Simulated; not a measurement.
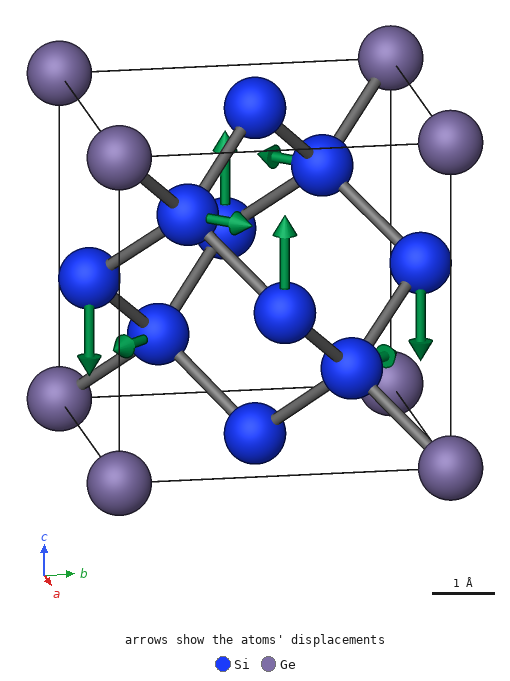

Phonons of solid Si$_{7}$Ge, space group P-43m (No. 215), at the zone centre. The optical levels lie at 129 (×3), 158 (×3), 345 (×3), 411, 415 (×2), 440 (×3), 457 (×3), 507 (×3) cm⁻¹. One mode is drawn. Displacements are drawn as green arrows; their common scale and sign are arbitrary. The picture is a ball-and-stick view of the cell of the calculation, seen slightly off an axis.

Level of theory: DFT r2SCAN, scalar-relativistic, plane waves, PAW. Set-up: plane-wave cutoff 500 eV; k-point mesh 6 × 6 × 6; occupations gaussian; smearing width 0.05 eV; no spin polarisation.

Frequencies are those without the non-analytic (LO–TO) term.

Which of these frequencies is the drawn mode's?

The level at 457 cm⁻¹. This is the T₁ mode (triply degenerate; one member of the set is drawn), optical level 7 of 8, counted from below, silent by symmetry (neither infrared- nor Raman-active). The Ge atoms stay at rest; atoms of one kind move against one another, with no net shift of any sublattice; of the bonds it mainly stretches Si–Si, some lengthening while others shorten.

Timing: a run of the r2SCAN phonon calculation behind this took 59 s of wall time on 2 threads of virtual AMD Turin (Zen 5), with a peak memory of 1.2 GiB. Launch command: `dft run input.yaml --threads 2 --pin off --max-ram 5120MiB --backend cpu --events-out ev --progress --plain --runs-dir out`. The host was shared with other jobs. The program was a development build.
